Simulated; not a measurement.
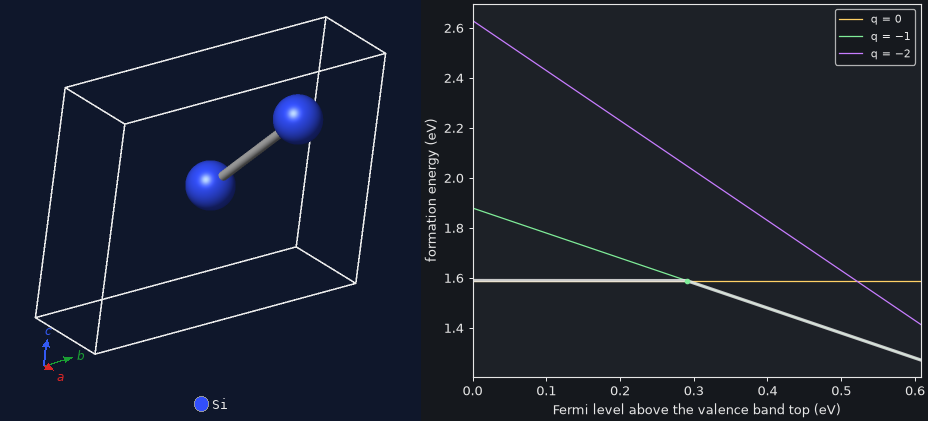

How it was computed, with an electronic-structure code: charge states of a point defect in a periodic supercell, each relaxed, energies over the elements' standard states with the Fermi level at the host's valence band top, point-charge and potential alignment terms added, no band filling term, levels over that top; plane waves with PAW datasets; energies extrapolated to zero smearing. Level: PBE, allowed.

| setting | value |
| --- | --- |
| host atoms in supercell | 54 |
| wave cutoff | 420 eV |
| k mesh | 2×2×2 |
| occupations | Gaussian |
| smearing width | 0.01 eV |
| k shift | (0, 0, 0) (mesh steps) |
| start displacement | 0.06 Å |
| defect kind | substitution |
| removed element | Si |
| added element | Zn |
| defect place | (0.75, 0.75, 0.75) (fraction of the host cell vector) |
| host gap | 0.608 eV |
| static dielectric xx yy zz | (12.98, 12.98, 12.98) |

The given structure:
```
CELL_PARAMETERS angstrom
0.00000 2.73500 2.73500
2.73500 0.00000 2.73500
2.73500 2.73500 0.00000
ATOMIC_POSITIONS crystal
Si 0.75000 0.75000 0.75000
Si 0.50000 0.50000 0.50000
```

Figure. Formation energy of each charge state against the Fermi level for substitution (removed Si, added Zn) in Si. The thick line follows the lowest charge state; the axis spans the host's computed gap. The cell is drawn beside the plot.

The stable charge changes at 0.29 eV (0/−1) above the valence band top. Of the charges run, the lowest is 0 at the valence band top, −1 at mid-gap and −1 at the conduction band bottom, 0.61 eV higher. With the Fermi level at mid-gap the formation energy is 1.6 eV against the elements' standard states.

Caveats: a crossing between the sampled k points may be missed; charged cell in a neutralising background; coarse k mesh; fractional moment from partly filled bands; narrow smearing for a metal; potential alignment in doubt; random start near the defect, other minima possible; small supercell.

Wall times with 54 atoms in the input: PBE single point, 3.3 s; PBE relaxation (3 runs), 30 s to 1.7 min each. They ran on 8 threads of AMD EPYC 9R45 (Zen 5). Launch command: `dft run input.yaml --threads 8 --pin off --max-ram 20480MiB --backend cpu --events-out ev --progress --plain --runs-dir out`. This isn't a like-for-like benchmark. The machines were shared, so the times are rough. The program was a development build.
